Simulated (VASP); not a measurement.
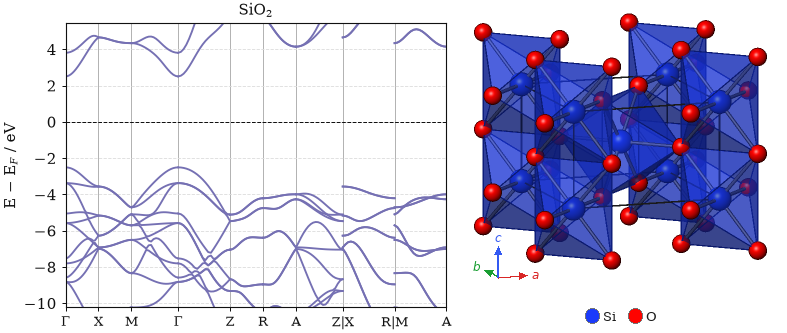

Band structure of rutile-type SiO2, space group P4_2/mnm, 6 atoms in the cell (a = 4.233 Å, c = 2.693 Å (tetragonal axes)), beside the structure. VASP; LDA, VASP PAW LDA potentials, release 64 (Si, O), no spin polarisation, no spin-orbit coupling, 6×6×10 k mesh, 520 eV cutoff, Gaussian smearing of 0.02 eV. Energies are counted from the Fermi level, put mid-gap where there is a gap.

An insulator. The gap along this path is 5.01 eV and direct: both edges lie at Γ. The top valence level at Γ is a single band, not degenerate (spin aside). The direct gaps are 8.22 eV at X, 8.14 eV at A and 5.01 eV at Γ.

LDA, GGA and most meta-GGA functionals understate gaps. The usual form of SiO2 is α-quartz.

Cost: the LDA band structure behind this (6 atoms in its input) took 22 s of wall time on 2 MPI ranks of Intel Xeon 6975P-C (Granite Rapids). The command was `mpirun -np 2 vasp_std > vasp.out`. The host was shared with other jobs.
